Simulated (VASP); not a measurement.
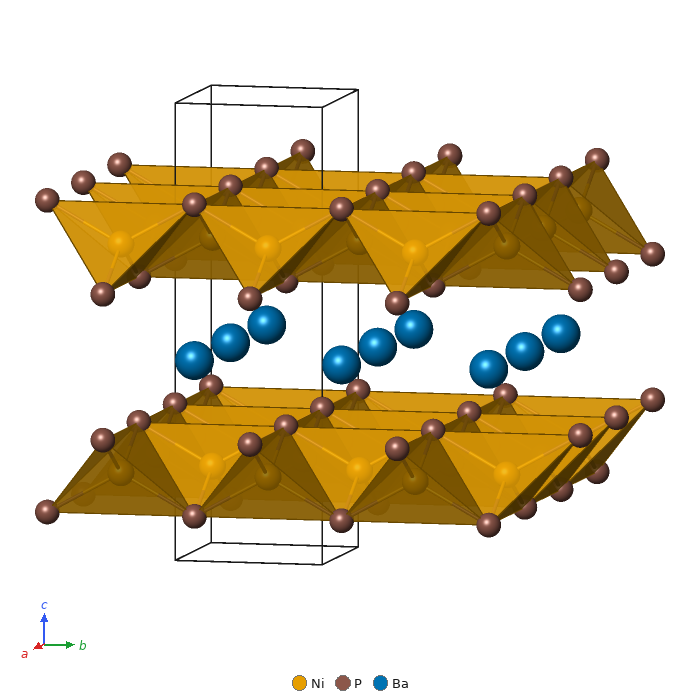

Polyhedra are drawn about Ni (bonds: Ni–P below 2.5 Å); other atoms are plain spheres.

The compound is BaNi2P2 (space group I4/mmm, No. 139), taken as the geometry relaxed with VASP, VASP Kohn-Sham DFT of a periodic cell, PBE, VASP PAW PBE potentials, minimal.

Question: What figure surrounds each Ni atom, and what does it share with the other drawn polyhedra?

Answer: Ni: NiP4 tetrahedron, sharing corners with four neighbours and edges with four neighbours.

Question: What is the connectivity of the polyhedra: isolated, groups, chains, layers or framework?

Answer: They form layers of corner- and edge-sharing tetrahedra parallel to (001). Their corner atoms also have Ba as close neighbours (those links are not drawn).

Question: How far apart are the centres of linked polyhedra?

Answer: Centre to centre across a shared corner: 3.95 Å; across a shared edge: 2.79 Å.

The PBE cell relaxation behind this (5 atoms in its input) took 50 min (wall time) on one MPI rank of Intel Xeon Platinum 8259CL (Skylake/Cascade Lake). Command: `mpirun -np 1 vasp_std > vasp.out`. The host was shared with other jobs.
